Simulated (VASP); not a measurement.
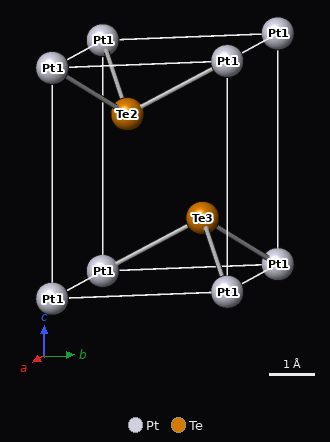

*The structure (ball-and-stick view of the cell of the calculation, seen slightly off an axis; atoms are numbered from 1 in the order of the input).*

# PtTe₂: efg calculation (part 1 of 2)

The run: efg calculation of PtTe₂ (P-3m1, 3 atoms in the cell). Method and program: Kohn-Sham DFT of a periodic cell, vdW-DF, spin-orbit coupling, VASP PAW PBE potentials, recommended, no spin polarisation (VASP 6.6.1).

The structure derives from an entry of the Crystallography Open Database. Some settings of this run were made unusual or wrong on purpose.

## OSZICAR
```
N       E                     dE             d eps       ncg     rms          rms(c)
DAV:   1     0.126660493377E+03    0.12666E+03   -0.93403E+03  1440   0.127E+03
DAV:   2     0.143471924141E+01   -0.12523E+03   -0.12030E+03  1778   0.230E+02
DAV:   3    -0.555489901886E+01   -0.69896E+01   -0.68330E+01  1718   0.528E+01
DAV:   4    -0.569048986407E+01   -0.13559E+00   -0.13605E+00  1738   0.814E+00
DAV:   5    -0.569348924273E+01   -0.29994E-02   -0.30202E-02  1692   0.123E+00    0.149E+01
RMM:   6    -0.549326249730E+01    0.20023E+00   -0.15318E+00  1443   0.826E+00    0.941E+00
RMM:   7    -0.540932031121E+01    0.83942E-01   -0.26023E-01  1450   0.355E+00    0.514E+00
RMM:   8    -0.539735300310E+01    0.11967E-01   -0.39735E-02  1479   0.179E+00    0.116E+00
RMM:   9    -0.539687850863E+01    0.47449E-03   -0.10282E-02  1548   0.816E-01    0.190E-01
RMM:  10    -0.539746652367E+01   -0.58802E-03   -0.17073E-03  1689   0.288E-01    0.122E-01
RMM:  11    -0.539763839658E+01   -0.17187E-03   -0.36251E-04  1569   0.143E-01    0.436E-02
RMM:  12    -0.539758411518E+01    0.54281E-04   -0.77589E-05  1671   0.668E-02    0.192E-02
RMM:  13    -0.539759765042E+01   -0.13535E-04   -0.16131E-05  1632   0.330E-02    0.787E-03
RMM:  14    -0.539759421171E+01    0.34387E-05   -0.54845E-06  1676   0.166E-02    0.327E-03
RMM:  15    -0.539759143805E+01    0.27737E-05   -0.88917E-07  1795   0.661E-03    0.200E-03
RMM:  16    -0.539758927509E+01    0.21630E-05   -0.17676E-07  1608   0.329E-03    0.709E-04
RMM:  17    -0.539759077841E+01   -0.15033E-05   -0.56624E-08  1554   0.178E-03    0.325E-04
RMM:  18    -0.539759089911E+01   -0.12070E-06   -0.17823E-08  1152   0.940E-04    0.242E-04
RMM:  19    -0.539759079431E+01    0.10479E-06   -0.34842E-09   922   0.455E-04    0.125E-04
RMM:  20    -0.539759086460E+01   -0.70281E-07   -0.11778E-09   907   0.290E-04    0.557E-05
RMM:  21    -0.539759086558E+01   -0.98862E-09   -0.21033E-10   538   0.134E-04
   1 F= -.53975909E+01 E0= -.53975909E+01  d E =0.000000E+00  mag=     0.0000    -0.0000    -0.0000
```

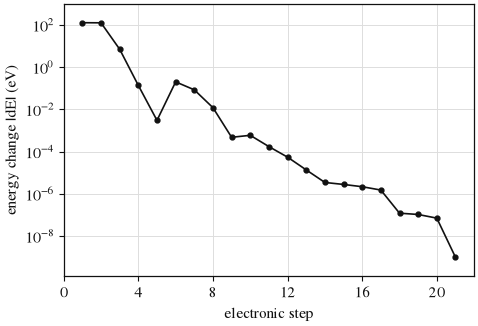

*Convergence of the self-consistent field: energy change |dE| against the electronic step.*

It takes 21 electronic steps. The density is held fixed in the first few steps, and dE rises again when its update begins.

## Parts of OUTCAR
```
SYSTEM = Te2Pt
   EDIFF = 1E-8
   ENCUT = 520
   GGA = RE
   ISIF = 2
   ISMEAR = -5
   IVDW = 99
   LASPH = .TRUE.
   LNONCOLLINEAR = .TRUE.
   LORBIT = 11
   LREAL = .FALSE.
   LSORBIT = .TRUE.
   NELM = 82
   PREC = Accurate

 ion  position               nearest neighbor table
   1  0.000  0.000  0.000-   2 2.66   3 2.66   2 2.66   3 2.66   2 2.66   3 2.66
   2  0.667  0.333  0.750-   1 2.66   1 2.66   1 2.66   3 3.48   3 3.48   3 3.48   3 3.48   3 3.48
                             3 3.48
   3  0.333  0.667  0.250-   1 2.66   1 2.66   1 2.66   2 3.48   2 3.48   2 3.48   2 3.48   2 3.48
                             2 3.48

  LATTYP: Found a hexagonal cell.
 ALAT       =     4.0100000000
 C/A-ratio  =     1.2970074813

  Lattice vectors:

 A1 = (   4.0100000000,   0.0000000000,   0.0000000000)
 A2 = (  -2.0050000000,   3.4727618692,   0.0000000000)
 A3 = (   0.0000000000,   0.0000000000,   5.2010000000)

Analysis of symmetry for initial positions (statically):
=====================================================================
 Subroutine PRICEL returns:
 Original cell was already a primitive cell.

 Routine SETGRP: Setting up the symmetry group for a
 hexagonal supercell.

 Subroutine GETGRP returns: Found 12 space group operations
 (whereof 12 operations were pure point group operations)
 out of a pool of 24 trial point group operations.

The static configuration has the point symmetry D_3d.

Analysis of symmetry for dynamics (positions and initial velocities):
=====================================================================
 Subroutine PRICEL returns:
 Original cell was already a primitive cell.

 Routine SETGRP: Setting up the symmetry group for a
 hexagonal supercell.

 Subroutine GETGRP returns: Found 12 space group operations
 (whereof 12 operations were pure point group operations)
 out of a pool of 24 trial point group operations.

The dynamic configuration has the point symmetry D_3d.

Analysis of structural, dynamic, and magnetic symmetry:
=====================================================================
 Subroutine PRICEL returns:
 Original cell was already a primitive cell.

 Routine SETGRP: Setting up the symmetry group for a
 hexagonal supercell.

 Subroutine GETGRP returns: Found 12 space group operations
 (whereof 12 operations were pure point group operations)
 out of a pool of 24 trial point group operations.

The overall configuration has the point symmetry D_3d.

 Subroutine INISYM returns: Found 12 space group operations
 (whereof 12 operations are pure point group operations),
 and found     1 'primitive' translations

----------------------------------------------------------------------------------------

                                     Primitive cell

  volume of cell :      72.4280

  direct lattice vectors                    reciprocal lattice vectors
     4.010000000  0.000000000  0.000000000     0.249376559  0.143977623  0.000000000
    -2.005000000  3.472761869  0.000000000     0.000000000  0.287955246  0.000000000
     0.000000000  0.000000000  5.201000000     0.000000000  0.000000000  0.192270717

  length of vectors
     4.010000000  4.010000000  5.201000000     0.287955246  0.287955246  0.192270717

  position of ions in fractional coordinates (direct lattice)
     0.000000000  0.000000000  0.000000000
     0.666666667  0.333333333  0.750000000
     0.333333333  0.666666667  0.250000000

  ion indices of the primitive-cell ions
   primitive index   ion index
                 1           1
                 2           2
                 3           3

----------------------------------------------------------------------------------------

 KPOINTS: k-points

Automatic generation of k-mesh.
 Grid dimensions read from file:
 generate k-points for:    6    6    4

 Generating k-lattice:

  Cartesian coordinates                     Fractional coordinates (reciprocal lattice)
     0.041562760  0.023996271  0.000000000     0.166666667  0.000000000  0.000000000
     0.000000000  0.047992541  0.000000000     0.000000000  0.166666667  0.000000000
     0.000000000  0.000000000  0.048067679     0.000000000  0.000000000  0.250000000

  Length of vectors
     0.047992541  0.047992541  0.048067679

  Shift w.r.t. Gamma in fractional coordinates (k-lattice)
     0.000000000  0.000000000  0.000000000

 TETIRR: Found    182 inequivalent tetrahedra from      864

 Subroutine IBZKPT returns following result:
 ===========================================

 Found     24 irreducible k-points:

 Following reciprocal coordinates:
            Coordinates               Weight
  0.000000  0.000000  0.000000      1.000000
  0.166667  0.000000  0.000000      6.000000
  0.333333  0.000000  0.000000      6.000000
  0.500000  0.000000  0.000000      3.000000
  0.166667  0.166667  0.000000      6.000000
  0.333333  0.166667  0.000000     12.000000
  0.333333  0.333333  0.000000      2.000000
  0.000000  0.000000  0.250000      2.000000
  0.166667  0.000000  0.250000      6.000000
  0.000000  0.166667  0.250000      6.000000
  0.333333  0.000000  0.250000      6.000000
  0.000000  0.333333  0.250000      6.000000
  0.500000  0.000000  0.250000      6.000000
  0.166667  0.166667  0.250000     12.000000
  0.333333  0.166667  0.250000     12.000000
 -0.166667  0.500000  0.250000     12.000000
  0.333333  0.333333  0.250000      4.000000
  0.000000  0.000000  0.500000      1.000000
  0.166667  0.000000  0.500000      6.000000
  0.333333  0.000000  0.500000      6.000000
  0.500000  0.000000  0.500000      3.000000
  0.166667  0.166667  0.500000      6.000000
  0.333333  0.166667  0.500000     12.000000
  0.333333  0.333333  0.500000      2.000000
   k-points           NKPTS =     24   k-points in BZ     NKDIM =     24   number of bands    NBANDS=     30
   number of dos      NEDOS =    301   number of ions     NIONS =      3
   total plane-waves  NPLWV =  36000
   dimension x,y,z NGX =    30 NGY =   30 NGZ =   40
   dimension x,y,z NGXF=    60 NGYF=   60 NGZF=   80
   ions per type =               1   2
   NGX,Y,Z   is equivalent  to a cutoff of  12.44, 12.44, 12.79 a.u.
   NGXF,Y,Z  is equivalent  to a cutoff of  24.87, 24.87, 25.57 a.u.
 SYSTEM =  Te2Pt
   PREC   = accura    normal or accurate (medium, high low for compatibility)
   ISTART =      0    job   : 0-new  1-cont  2-samecut
   ICHARG =      2    charge: 1-file 2-atom 10-const
   ISPIN  =      1    spin polarized calculation?
   LNONCOLLINEAR =      T non collinear calculations
   LSORBIT =      T    spin-orbit coupling
   LASPH  =      T    aspherical Exc in radial PAW
   ENCUT  =  520.0 eV  38.22 Ry    6.18 a.u.   7.46  7.46  9.67*2*pi/ulx,y,z
   NELM   =     82;   NELMIN=  2; NELMDL= -5     # of ELM steps
   EDIFF  = 0.1E-07   stopping-criterion for ELM
   LREAL  =      F    real-space projection
   EDIFFG = 0.1E-06   stopping-criterion for IOM
   NSW    =      0    number of steps for IOM
   IBRION =     -1    ionic relax: 0-MD 1-quasi-New 2-CG
   NFREE  =      0    steps in history (QN), initial steepest desc. (CG)
   ISIF   =      2    stress and relaxation
   ISYM   =      2    0-nonsym 1-usesym 2-fastsym
   POTIM  = 0.5000    time-step for ionic-motion
   TEBEG  =    0.0;   TEEND  =   0.0 temperature during run
   PSTRESS=    0.0 pullay stress
   NELECT =      22.0000    total number of electrons
   NUPDOWN=      -1.0000    fix difference up-down
   EMIN   =  10.00;   EMAX   =-10.00  energy-range for DOS
   EFERMI =   0.00;   METHOD = LEGACY
   ISMEAR =    -5;   SIGMA  =   0.05  broadening in eV -4-tet -1-fermi 0-gaus
   EFERMI_NEDOS =   21; number of points for ismear=-14 and -15
   IALGO  =     68    algorithm
   IMIX   =      4    mixing-type and parameters
     AMIX     =   0.40;   BMIX     =  1.00
     AMIX_MAG =   1.60;   BMIX_MAG =  1.00
  volume/ion in A,a.u.               =      24.14       162.92
  Fermi-wavevector in a.u.,A,eV,Ry     =   1.100475  2.079597 16.477281  1.211046
  Thomas-Fermi vector in A             =   2.236887
   LORBIT       =     11    0 simple, 1 ext, 2 COOP (PROOUT), +10 PAW based schemes
   GGA     = RE    functional components
   LHFCALC =     F    Hartree Fock is set to
   AEXX    =    0.0000 exact exchange contribution
   IVDW_NL    =     1    kernel type
   BPARAM     = 6.3000
   IVDW    =    99    specifies the selected vdW correction
   LEPSILON=     F    determine dielectric tensor
   LRPA    =     F    only Hartree local field effects (RPA)
 RMM-DIIS sequential band-by-band and
 Fermi weights with tetrahedron method with Bloechl corrections
  energy-cutoff  :      520.00
  volume of cell :       72.43
 maximum number of plane-waves:      3952
 NGX is ok and might be reduce to    30
   NGX = 15   NGY = 15   NGZ = 19

 number of electron      22.0000000 magnetization       0.0000000      0.0000000      0.0000000

 number of electron      21.9999997 magnetization      -0.0000000     -0.0000000      0.0000000

 number of electron      21.9999997 magnetization      -0.0000000     -0.0000000     -0.0000000

 number of electron      21.9999997 magnetization       0.0000000      0.0000000     -0.0000000

 Free energy of the ion-electron system (eV)
  ---------------------------------------------------
  ext. energy  EPLUGINS =         0.00000000
  ---------------------------------------------------
  free energy    TOTEN  =        -5.39759087 eV

  energy without entropy =       -5.39759087  energy(sigma->0) =       -5.39759087

 E-fermi :   9.2302     XC(G=0): -10.3720     alpha+bet :-13.3577

 val. band max:        9.4951268623   @ k =   0.0000   0.1667   0.2500
 cond. band min:       8.9580549898   @ k =   0.3333   0.3333   0.0000
 fundamental gap:     -0.5370718724
 Fermi energy:         9.2301568300

 k-point     1 :       0.0000    0.0000    0.0000
  band No.  band energies     occupation
      1      -5.2331      1.00000
      2      -5.2331      1.00000
      3      -1.7315      1.00000
      4      -1.7315      1.00000
      5       2.1359      1.00000
      6       2.1359      1.00000
      7       2.6945      1.00000
      8       2.6945      1.00000
      9       2.9526      1.00000
     10       2.9526      1.00000
     11       4.7646      1.00000
     12       4.7646      1.00000
     13       5.1156      1.00000
     14       5.1156      1.00000
     15       6.3940      1.00000
     16       6.3940      1.00000
     17       7.8739      1.00000
     18       7.8739      1.00000
     19       8.8833      1.00000
     20       8.8833      1.00000
     21      10.1428     -0.26460
     22      10.1428     -0.26460
     23      10.2535      0.00000
     24      10.2535      0.00000
     25      10.4713      0.00000
     26      10.4713      0.00000
     27      11.9458      0.00000
     28      11.9458      0.00000
     29      13.4917      0.00000
     30      13.4917      0.00000

 k-point     2 :       0.1667    0.0000    0.0000
  band No.  band energies     occupation
      1      -4.9253      1.00000
      2      -4.9253      1.00000
      3      -1.9207      1.00000
      4      -1.9207      1.00000
      5       2.4557      1.00000
      6       2.4557      1.00000
      7       2.8855      1.00000
      8       2.8855      1.00000
      9       3.1810      1.00000
     10       3.1810      1.00000
     11       4.5480      1.00000
     12       4.5480      1.00000
     13       4.9303      1.00000
     14       4.9303      1.00000
     15       5.9204      1.00000
     16       5.9204      1.00000
     17       7.0379      1.00000
     18       7.0379      1.00000
     19       7.7891      1.00000
     20       7.7891      1.00000
     21       8.9663      0.93115
     22       8.9663      0.93115
     23      10.4894     -0.00379
     24      10.4894     -0.00379
     25      10.8293      0.00000
     26      10.8293      0.00000
     27      13.0097      0.00000
     28      13.0097      0.00000
     29      14.0116      0.00000
     30      14.0116      0.00000
```

The command was `mpirun -np 1 vasp_ncl > vasp.out`.
